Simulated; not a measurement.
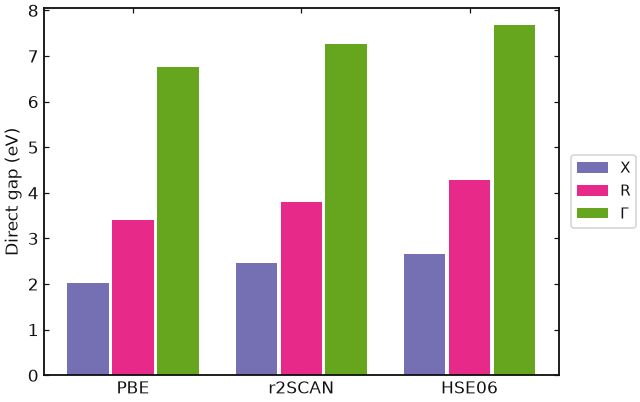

Direct gap at each named k point, by several methods on one cell of CsCl-type TlI, space group Pm-3m, 2 atoms in the cell, relaxed with r2SCAN+rVV10, then under +1.17 % hydrostatic strain; cubic a = 4.235 Å. All runs are without spin-orbit coupling and carry no moments. The smallest gap is indirect or lies off these points.

### Does HSE06 open these direct gaps by one amount over PBE?

The shifts are +0.63 eV at X, +0.88 eV at R and +0.91 eV at Γ, and at points that aren't plotted +0.96 eV (M): over the named points that both runs hold, a spread of 0.33 eV on a mean of 0.85 eV, so one shift doesn't describe them.

### How do the methods rank at X?

From low to high: PBE 2.03, r2SCAN 2.47, HSE06 2.66 eV.

| method | program | X (eV) | R (eV) | Γ (eV) |
| --- | --- | --- | --- | --- |
| PBE | unnamed code | 2.03 | 3.40 | 6.76 |
| r2SCAN | unnamed code | 2.47 | 3.79 | 7.27 |
| HSE06 | unnamed code | 2.66 | 4.28 | 7.67 |

Settings. PBE: built-in PAW set, 6×6×6 k mesh, 420 eV cutoff, Fermi-Dirac smearing of 0.02 eV. r2SCAN: built-in PAW set, 6×6×6 k mesh, 500 eV cutoff, fixed occupations. HSE06: built-in PAW set, 4×4×4 k mesh, 420 eV cutoff, fixed occupations.

These are three of the 4 methods that were run on this cell. Spin-orbit coupling is left out, which matters for Tl and I. r2SCAN and HSE06: the PAW data sets were made with another functional. HSE06: the k mesh is thin for exact exchange. Over all k points computed the smallest gap is 1.71 eV in PBE, 2.05 eV in r2SCAN and 2.35 eV in HSE06, from the valence top at (0.169, 0.172, 0.172) in reduced coordinates to the conduction bottom at R.

Wall-clock times with 2 atoms in the input: PBE single point, 0.84 s; r2SCAN single point, 1.8 s; HSE06 single point, 20 s. They ran on 4 threads of Arm Neoverse V1. Launch command: `dft run input.yaml --threads 4 --pin off --max-ram 4608MiB --backend cpu --events-out ev --progress --plain --runs-dir out`. This isn't a like-for-like benchmark. The hosts were shared, and the program was a development build.
